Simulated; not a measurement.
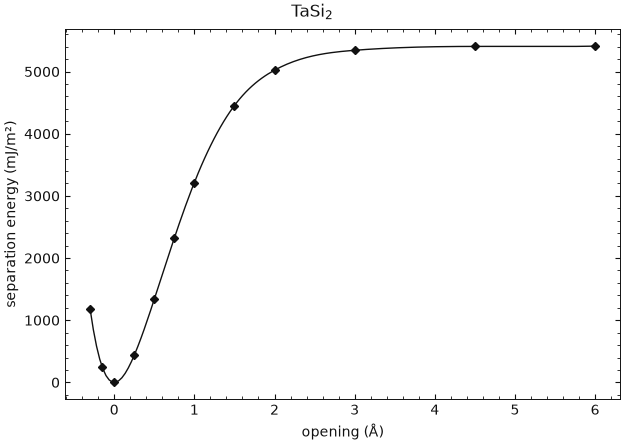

The plot gives the computed separation energy against opening for TaSi₂, space group P6_422 (No. 181).

The given structure:
```xyz
18
Lattice="-4.7610 0.0000 0.0000 -2.3805 -4.1231 0.0000 0.0000 0.0000 13.1123" Properties=species:S:1:pos:R:3 pbc="T T T"
Ta   -2.3805    0.0000    3.2781
Ta   -2.3805    0.0000    9.8342
Ta   -1.1902   -2.0616    1.0927
Ta   -1.1902   -2.0616    7.6488
Ta   -3.5707   -2.0616   12.0196
Ta   -3.5707   -2.0616    5.4635
Si   -2.3805   -2.8096    3.2781
Si   -2.3805   -2.8096    9.8342
Si   -3.5180   -3.4664    1.0927
Si   -3.5180   -3.4664    7.6488
Si   -1.1375   -0.6567   12.0196
Si   -1.1375   -0.6567    5.4635
Si   -4.7610   -1.3135    3.2781
Si   -4.7610   -1.3135    9.8342
Si   -3.6235   -0.6567    1.0927
Si   -3.6235   -0.6567    7.6488
Si   -6.0040   -3.4664   12.0196
Si   -6.0040   -3.4664    5.4635
```

Computed with an electronic-structure code: rigid opening of a crystal across a plane by lengthening cell vector c along the normal, one cut a cell, unrelaxed, by plane-wave density functional theory with PAW datasets, free energies less that of the undisturbed cell; scalar-relativistic. Level: PBEsol, no spin polarisation.

wave cutoff 420 eV; k mesh 9×9×3; occupations Gaussian; smearing width 0.15 eV; k shift (0, 0, 0) (mesh steps); start relaxed; height of the cut 0 (fraction of cell vector c).

From this curve and the settings, what does the calculation give for the traction at the same points?

The traction goes from −91 GPa at opening −0.30 Å to 0 GPa at 6.00 Å, not monotonically, with a high of 39 GPa at 0.50 Å.

```tsv
opening (Å)	traction (GPa)
-0.30	-91
-0.15	-36
0.00	0
0.25	30
0.50	39
0.75	38
1.00	33
1.50	17
2.00	7
3.00	1
4.50	0
6.00	0
```

Run times: 12 of the runs behind this (PBEsol single point; inputs of 18 atoms) needed 17 to 78 s of wall time each (median 36 s), on 2 threads of Intel Xeon Platinum 8559C (Emerald Rapids). Launch command: `dft run input.yaml --threads 2 --pin off --max-ram 5120MiB --backend cpu --events-out ev --progress --plain --runs-dir out`. The hosts were shared with other jobs. The program was a development build.
